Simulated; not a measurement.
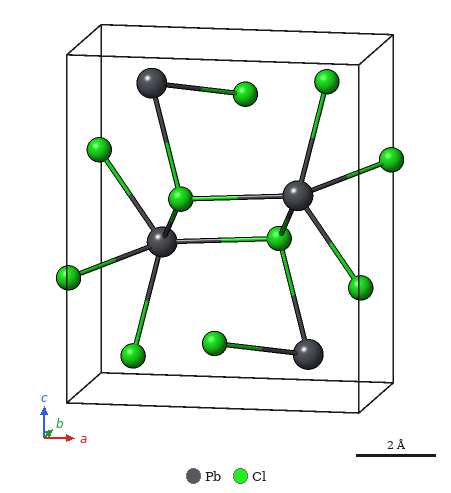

Ball-and-stick drawing of the structure, looking slightly off an axis. The parallelepiped is the conventional unit cell. Cell: a = 7.60 Å, b = 4.52 Å, c = 9.02 Å, α = 90.00°, β = 90.00°, γ = 90.00°.

The picture shows a structure as deposited in the Crystallography Open Database, scaled to 99.6 % of the listed volume; the geometry isn't optimised. A calculation with the program used it as input.

Q: Caption:

A: The formula is PbCl₂. The lattice is primitive orthorhombic and the space group Pnma (No. 62). Counting shared atoms by their share gives 4 Pb, 8 Cl, or 12 atoms. Pb bonds to seven Cl at about 2.8 to 3.1 Å. Cl takes two kinds of site: 4c with four Pb in a distorted tetrahedral arrangement at about 2.9 to 3.1 Å; 4c with three Pb in a trigonal pyramidal arrangement at about 2.8 to 3.1 Å. The bonds build a three-dimensional framework.

The numbers come from an electronic-structure code, DFT, PAW plane waves, PBE, using cutoff 420 eV, k-points about 0.23 Å⁻¹ apart, Fermi-Dirac smearing of 0.1 eV, no spin polarisation.

Q: What is the electronic character?

A: An insulator at this level, with a gap of 3.93 eV on the k-mesh.

Q: How are the electrons shared out in a Bader analysis?

A: Pb +1.31 e; Cl -0.65 e.

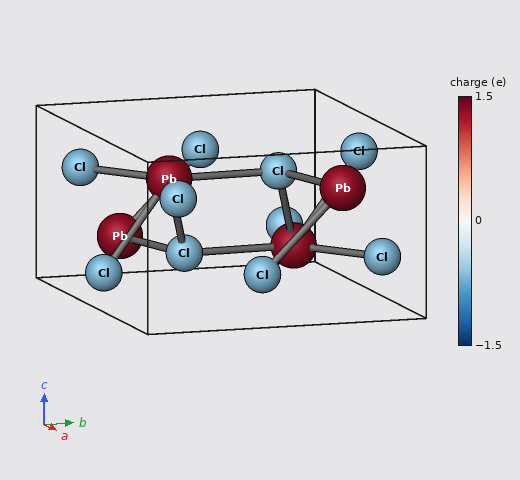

The atoms coloured by those charges. The run's cell of 12 atoms is drawn, so axes and origin can differ from the first picture.

Q: Is the structure in equilibrium?

A: No. The largest force is 0.08 eV/Å, on Cl. The pressure is 2.2 GPa, so the cell would expand.

The run behind this (12 atoms in its input) took 2.3 min of wall time on one thread (processor not recorded). The program was a development build.
